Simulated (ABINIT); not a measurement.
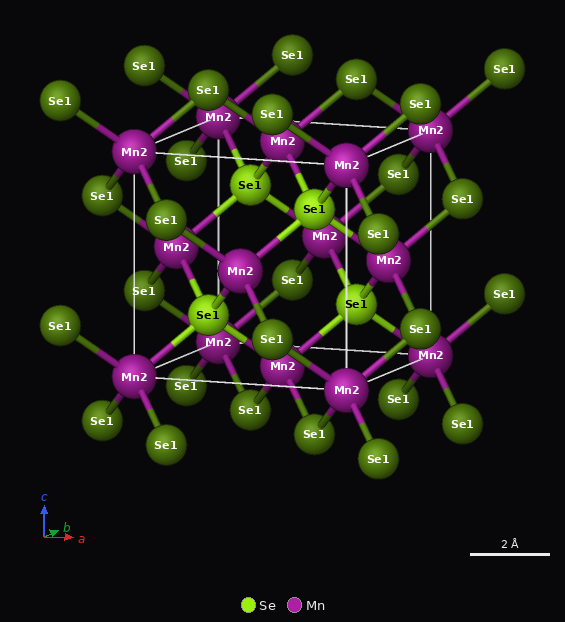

**Figure 1.** The input geometry (ball-and-stick view of the cell 4 times as large as that of the calculation, set on its symmetry axes, seen slightly off an axis; neighbours outside the cell are drawn fainter; atoms are numbered from 1 in the order of the input). Near neighbours in the crystal (not all of them lie inside the picture): Se has 4 Mn at 2.52 Å; Mn has 4 Se at 2.52 Å.

**Geometry relaxation of MnSe (part 1 of 3)**

MnSe (F-43m, 2 atoms in the cell), computed with Kohn-Sham DFT of a periodic cell, LDA, PseudoDojo NC SR LDA v0.4.1 standard, spin-polarised (ABINIT 10.8.3).

The structure derives from an entry of the Crystallography Open Database.

## The program's output
```
.Version 10.8.3 of ABINIT
 Symmetries : space group F-4 3 m (#216); Bravais cF (face-center cubic)
================================================================================
 Values of the parameters that define the memory need of the present run
     intxc =       0    ionmov =       2      iscf =       7    lmnmax =       6
     lnmax =       6     mgfft =      54  mpssoang =       3    mqgrid =    3001
     natom =       2  nloc_mem =       1    nspden =       2   nspinor =       1
    nsppol =       2      nsym =      24    n1xccc =    2501    ntypat =       2
    occopt =       3   xclevel =       1
       mpw =        6672          nfft =      157464          nkpt =          16
================================================================================
================================================================================

--------------------------------------------------------------------------------
------------- Echo of variables that govern the present computation ------------
--------------------------------------------------------------------------------
 -outvars: echo values of preprocessed input variables --------
            acell      7.7769060755E+00  7.7769060755E+00  7.7769060755E+00 Bohr
              amu      7.89600000E+01  5.49380500E+01
          chkprim           0
      chksymtnons           0
          dilatmx      1.08000000E+00
             ecut      4.80000000E+01 Hartree
           ecutsm      5.00000000E-01 Hartree
           ionmov           2
              ixc           7
         kptrlatt        6    0    0      0    6    0      0    0    6
          kptrlen      4.66614365E+01
            natom           2
            nband          21
            ngfft          54      54      54
             nkpt          16
           nspden           2
           nsppol           2
            nstep          80
             nsym          24
            ntime          50
           ntypat           2
           occopt           3
          optcell           2
           prtden           0
        prtebands           0
           prteig           0
            prtwf           0
            rprim      0.0000000000E+00  7.0710678120E-01  7.0710678120E-01
                       7.0710678120E-01  0.0000000000E+00  7.0710678120E-01
                       7.0710678120E-01  7.0710678120E-01  0.0000000000E+00
          spgroup         216
           spinat      0.0000000000E+00  0.0000000000E+00  0.0000000000E+00
                       0.0000000000E+00  0.0000000000E+00  4.0000000000E+00
           tolmxf      2.00000000E-05
           tolsym      1.00000000E-06
           tolvrs      1.00000000E-12
           tsmear      1.83746611E-03 Hartree
            typat      1  2
           xangst      4.3649999971E+00  4.3649999971E+00  4.3649999971E+00
                       0.0000000000E+00  0.0000000000E+00  0.0000000000E+00
            xcart      8.2486545341E+00  8.2486545341E+00  8.2486545341E+00
                       0.0000000000E+00  0.0000000000E+00  0.0000000000E+00
             xred      7.5000000000E-01  7.5000000000E-01  7.5000000000E-01
                       0.0000000000E+00  0.0000000000E+00  0.0000000000E+00
            znucl       34.00000   25.00000

================================================================================

 chkinp: Checking input parameters for consistency.

================================================================================
== DATASET  1 ==================================================================

--- !DatasetInfo
iteration_state: {dtset: 1, }
dimensions: {natom: 2, nkpt: 16, mband: 21, nsppol: 2, nspinor: 1, nspden: 2, mpw: 6672, }
cutoff_energies: {ecut:  48.0, pawecutdg:  -1.0, }
electrons: {nelect:   3.10000000E+01, charge:   0.00000000E+00, occopt:   3.00000000E+00, tsmear:   1.83746611E-03, }
meta: {optdriver: 0, ionmov: 2, optcell: 2, iscf: 7, paral_kgb: 0, }
...

 Exchange-correlation functional for the present dataset will be:
  LDA: Perdew-Wang 92 LSD fit to Ceperley-Alder data - ixc=7
  J.P.Perdew and Y.Wang, PRB 45, 13244 (1992)

 Real(R)+Recip(G) space primitive vectors, cartesian coordinates (Bohr,Bohr^-1):
 R(1)=  0.0000000  5.4991030  5.4991030  G(1)= -0.0909239  0.0909239  0.0909239
 R(2)=  5.4991030  0.0000000  5.4991030  G(2)=  0.0909239 -0.0909239  0.0909239
 R(3)=  5.4991030  5.4991030  0.0000000  G(3)=  0.0909239  0.0909239 -0.0909239
 Unit cell volume ucvol=  3.3258723E+02 bohr^3
 Angles (23,13,12)=  6.00000000E+01  6.00000000E+01  6.00000000E+01 degrees

 getcut: wavevector=  0.0000  0.0000  0.0000  ngfft=  54  54  54
         ecut(hartree)=     55.987   => boxcut(ratio)=   2.06218

--- Pseudopotential description ------------------------------------------------
- pspini: atom type   1  psp file is ./Se.upf
  34.00000  16.00000  180309                  znucl, zion, pspdat
12 -1012 2 -1 1198                            pspcod,pspxc,lmax,lloc,mmax
     nproj     2     2     2

- pspini: atom type   2  psp file is ./Mn.upf
  25.00000  15.00000  201201                  znucl, zion, pspdat
12 -1012 2 -1 1430                            pspcod,pspxc,lmax,lloc,mmax
     nproj     2     2     2

   1.38611693E+03                                ecore*ucvol(ha*bohr**3)
--------------------------------------------------------------------------------

================================================================================

=== [ionmov= 2] Broyden-Fletcher-Goldfarb-Shanno method (forces)
================================================================================

--- Iteration: ( 1/50) Internal Cycle: (1/1)
--------------------------------------------------------------------------------

---SELF-CONSISTENT-FIELD CONVERGENCE--------------------------------------------

--- !BeginCycle
iteration_state: {dtset: 1, itime: 1, icycle: 1, }
solver: {iscf: 7, nstep: 80, nline: 4, wfoptalg: 0, }
tolerances: {tolvrs: 1.00E-12, }
...

     iter   Etot(hartree)      deltaE(h)  residm     vres2   difmagsph maxmagsph
 ETOT  1  -229.29144557295    -2.293E+02 1.678E+00 1.225E+03 1.747E+00 1.747E+00
 ETOT  2  -225.86931961105     3.422E+00 7.277E-02 7.101E+04 1.151E+00 5.961E-01
 ETOT  3  -229.82194446001    -3.953E+00 5.388E-03 2.577E+03 2.017E+00 2.613E+00
 ETOT  4  -229.94132860974    -1.194E-01 2.329E-03 5.604E+02 6.137E-01 3.227E+00
 ETOT  5  -229.96205146945    -2.072E-02 2.007E-03 2.806E+02 2.414E-01 3.468E+00
 ETOT  6  -229.97964344018    -1.759E-02 1.446E-03 6.881E+01 4.674E-01 3.936E+00
 ETOT  7  -229.98178256711    -2.139E-03 5.131E-04 2.077E+01 3.656E-02 3.972E+00
 ETOT  8  -229.98261610541    -8.335E-04 5.090E-04 7.581E-01 2.623E-02 3.946E+00
 ETOT  9  -229.98266912265    -5.302E-05 2.637E-04 7.867E-02 1.871E-02 3.965E+00
 ETOT 10  -229.98266704235     2.080E-06 2.683E-04 1.311E-01 6.546E-05 3.965E+00
 ETOT 11  -229.98267240274    -5.360E-06 1.012E-04 1.561E-02 1.071E-03 3.966E+00
 ETOT 12  -229.98267305277    -6.500E-07 1.469E-04 1.020E-03 2.397E-04 3.966E+00
 ETOT 13  -229.98267309931    -4.655E-08 6.307E-05 4.787E-05 2.806E-04 3.965E+00
 ETOT 14  -229.98267310134    -2.023E-09 1.013E-04 6.033E-07 8.308E-05 3.965E+00
 ETOT 15  -229.98267310136    -2.319E-11 6.157E-05 3.935E-08 7.547E-06 3.965E+00
 ETOT 16  -229.98267310138    -1.560E-11 6.856E-05 1.681E-09 1.103E-06 3.965E+00
 ETOT 17  -229.98267310138    -8.811E-13 5.873E-05 6.402E-11 2.957E-07 3.965E+00
 ETOT 18  -229.98267310136     1.268E-11 4.476E-05 4.546E-12 1.088E-07 3.965E+00
 ETOT 19  -229.98267310138    -1.165E-11 5.510E-05 2.609E-13 3.718E-08 3.965E+00

 At SCF step   19       vres2   =  2.61E-13 < tolvrs=  1.00E-12 =>converged.

 Cartesian components of stress tensor (hartree/bohr^3)
  sigma(1 1)=  1.16104197E-04  sigma(3 2)=  0.00000000E+00
  sigma(2 2)=  1.16104197E-04  sigma(3 1)=  0.00000000E+00
  sigma(3 3)=  1.16104197E-04  sigma(2 1)=  0.00000000E+00

--- !ResultsGS
iteration_state: {dtset: 1, itime: 1, icycle: 1, }
comment   : Summary of ground state results
lattice_vectors:
- [  0.0000000,   5.4991030,   5.4991030, ]
- [  5.4991030,   0.0000000,   5.4991030, ]
- [  5.4991030,   5.4991030,   0.0000000, ]
lattice_lengths: [   7.77691,    7.77691,    7.77691, ]
lattice_angles: [ 60.000,  60.000,  60.000, ] # degrees, (23, 13, 12)
lattice_volume:   3.3258723E+02
convergence: {deltae: -1.165E-11, res2:  2.609E-13, residm:  5.510E-05, diffor: null, }
etotal    :  -2.29982673E+02
entropy   :   0.00000000E+00
fermie    :   1.63470309E-01
cartesian_stress_tensor: # hartree/bohr^3
- [  1.16104197E-04,   0.00000000E+00,   0.00000000E+00, ]
- [  0.00000000E+00,   1.16104197E-04,   0.00000000E+00, ]
- [  0.00000000E+00,   0.00000000E+00,   1.16104197E-04, ]
pressure_GPa:  -3.4159E+00
xred      :
- [  7.5000E-01,   7.5000E-01,   7.5000E-01, Se]
- [  0.0000E+00,   0.0000E+00,   0.0000E+00, Mn]
cartesian_forces: # hartree/bohr
- [  2.29524241E-30,  -7.65080804E-31,  -7.65080804E-31, ]
- [ -2.29524241E-30,   7.65080804E-31,   7.65080804E-31, ]
force_length_stats: {min:   2.53748596E-30, max:   2.53748596E-30, mean:   2.53748596E-30, }
...

 Integrated electronic and magnetization densities in atomic spheres:
 ------------------------------------------------------------------------------------------------------------
 Radius=ratsph(iatom), smearing ratsm=  0.0000. Diff(up-dn)=approximate z local magnetic moment.
    Atom    Radius    up_density   dn_density  Total(up+dn)  Diff(up-dn)
    1 Se   2.00000     6.676779     6.608324     13.285103     0.068455
    2 Mn   2.00000     8.379285     4.414097     12.793382     3.965189
 ------------------------------------------------------------------------------------------------------------
  Sum:                15.056064    11.022420     26.078485     4.033644
 Total magnetization (from the atomic spheres):                4.033644
 Total magnetization (exact up - dn):                          4.748958

---OUTPUT-----------------------------------------------------------------------

 Cartesian coordinates (xcart) [bohr]
  8.24865453411229E+00  8.24865453411229E+00  8.24865453411229E+00
  0.00000000000000E+00  0.00000000000000E+00  0.00000000000000E+00
 Reduced coordinates (xred)
  7.50000000000000E-01  7.50000000000000E-01  7.50000000000000E-01
  0.00000000000000E+00  0.00000000000000E+00  0.00000000000000E+00
 Cartesian forces (fcart) [Ha/bohr]; max,rms= 2.29524E-30 1.46502E-30 (free atoms)
  2.29524241159674E-30 -7.65080803865580E-31 -7.65080803865580E-31
 -2.29524241159674E-30  7.65080803865580E-31  7.65080803865580E-31
 Gradient of E wrt nuclear positions in reduced coordinates (gred)
  8.41451632235746E-30 -8.41451632235746E-30 -8.41451632235746E-30
 -8.41451632235746E-30  8.41451632235746E-30  8.41451632235746E-30
 Scale of Primitive Cell (acell) [bohr]
  7.77690607550000E+00  7.77690607550000E+00  7.77690607550000E+00
 Real space primitive translations (rprimd) [bohr]
  0.00000000000000E+00  5.49910302274153E+00  5.49910302274153E+00
  5.49910302274153E+00  0.00000000000000E+00  5.49910302274153E+00
  5.49910302274153E+00  5.49910302274153E+00  0.00000000000000E+00
 Unitary Cell Volume (ucvol) [Bohr^3]=  3.32587225176895E+02
 Angles (23,13,12)= [degrees]
  6.00000000000000E+01  6.00000000000000E+01  6.00000000000000E+01
 Lengths [Bohr]
  7.77690607564795E+00  7.77690607564795E+00  7.77690607564795E+00
 Stress tensor in cartesian coordinates (strten) [Ha/bohr^3]
  1.16104196603073E-04  0.00000000000000E+00  0.00000000000000E+00
  0.00000000000000E+00  1.16104196603076E-04  0.00000000000000E+00
  0.00000000000000E+00  0.00000000000000E+00  1.16104196603076E-04
 Total energy (etotal) [Ha]= -2.29982673101376E+02

--- Iteration: ( 2/50) Internal Cycle: (1/1)
--------------------------------------------------------------------------------

---SELF-CONSISTENT-FIELD CONVERGENCE--------------------------------------------

--- !BeginCycle
iteration_state: {dtset: 1, itime: 2, icycle: 1, }
solver: {iscf: 7, nstep: 80, nline: 4, wfoptalg: 0, }
tolerances: {tolvrs: 1.00E-12, }
...

     iter   Etot(hartree)      deltaE(h)  residm     vres2   difmagsph maxmagsph
 ETOT  1  -229.96708683038    -2.300E+02 9.545E-03 3.707E+02 3.968E+00 3.968E+00
 ETOT  2  -229.95304235274     1.404E-02 2.766E-04 5.010E+02 4.612E-02 3.922E+00
 ETOT  3  -229.98166861372    -2.863E-02 7.229E-04 3.079E+01 2.172E-02 3.941E+00
 ETOT  4  -229.98301832799    -1.350E-03 5.683E-05 1.002E+00 1.202E-02 3.953E+00
 ETOT  5  -229.98305221512    -3.389E-05 3.262E-05 1.693E-02 1.640E-03 3.952E+00
 ETOT  6  -229.98305337746    -1.162E-06 3.813E-05 2.227E-04 7.770E-04 3.953E+00
 ETOT  7  -229.98305340003    -2.257E-08 3.420E-05 3.951E-05 3.221E-04 3.953E+00
 ETOT  8  -229.98305340332    -3.297E-09 2.973E-05 2.832E-06 1.551E-04 3.953E+00
 ETOT  9  -229.98305340370    -3.734E-10 3.011E-05 4.033E-07 7.369E-05 3.953E+00
 ETOT 10  -229.98305340372    -1.910E-11 2.484E-05 1.391E-08 4.723E-06 3.953E+00
 ETOT 11  -229.98305340371     2.984E-12 2.608E-05 9.912E-10 2.187E-06 3.954E+00
 ETOT 12  -229.98305340371     3.951E-12 2.068E-05 5.441E-11 3.318E-07 3.954E+00
 ETOT 13  -229.98305340371     1.791E-12 2.225E-05 2.869E-12 1.791E-07 3.954E+00
 ETOT 14  -229.98305340371    -2.501E-12 1.723E-05 2.956E-13 1.791E-08 3.954E+00

 At SCF step   14       vres2   =  2.96E-13 < tolvrs=  1.00E-12 =>converged.

 Cartesian components of stress tensor (hartree/bohr^3)
  sigma(1 1)=  1.03011577E-04  sigma(3 2)=  0.00000000E+00
  sigma(2 2)=  1.03011577E-04  sigma(3 1)=  0.00000000E+00
  sigma(3 3)=  1.03011577E-04  sigma(2 1)=  0.00000000E+00

--- !ResultsGS
iteration_state: {dtset: 1, itime: 2, icycle: 1, }
comment   : Summary of ground state results
lattice_vectors:
- [  0.0000000,   5.4799490,   5.4799490, ]
- [  5.4799490,   0.0000000,   5.4799490, ]
- [  5.4799490,   5.4799490,   0.0000000, ]
lattice_lengths: [   7.74982,    7.74982,    7.74982, ]
lattice_angles: [ 60.000,  60.000,  60.000, ] # degrees, (23, 13, 12)
lattice_volume:   3.2912399E+02
convergence: {deltae: -2.501E-12, res2:  2.956E-13, residm:  1.723E-05, diffor: null, }
etotal    :  -2.29983053E+02
entropy   :   0.00000000E+00
fermie    :   1.66398770E-01
cartesian_stress_tensor: # hartree/bohr^3
- [  1.03011577E-04,   0.00000000E+00,   0.00000000E+00, ]
- [  0.00000000E+00,   1.03011577E-04,   0.00000000E+00, ]
- [  0.00000000E+00,   0.00000000E+00,   1.03011577E-04, ]
pressure_GPa:  -3.0307E+00
xred      :
- [  7.5000E-01,   7.5000E-01,   7.5000E-01, Se]
- [  3.4782E-31,  -2.0869E-31,  -2.0869E-31, Mn]
cartesian_forces: # hartree/bohr
- [  5.32737043E-48,  -1.91938748E-31,  -5.32737043E-48, ]
- [ -5.32737043E-48,   1.91938748E-31,   5.32737043E-48, ]
force_length_stats: {min:   1.91938748E-31, max:   1.91938748E-31, mean:   1.91938748E-31, }
...

 Integrated electronic and magnetization densities in atomic spheres:
 ------------------------------------------------------------------------------------------------------------
 Radius=ratsph(iatom), smearing ratsm=  0.0000. Diff(up-dn)=approximate z local magnetic moment.
    Atom    Radius    up_density   dn_density  Total(up+dn)  Diff(up-dn)
    1 Se   2.00000     6.674416     6.606987     13.281403     0.067428
    2 Mn   2.00000     8.381337     4.427836     12.809173     3.953500
 ------------------------------------------------------------------------------------------------------------
  Sum:                15.055753    11.034824     26.090577     4.020929
 Total magnetization (from the atomic spheres):                4.020929
 Total magnetization (exact up - dn):                          4.727546

---OUTPUT-----------------------------------------------------------------------
```

The command was `mpirun --bind-to none -np 4 abinit run.abi > log 2>&1`.
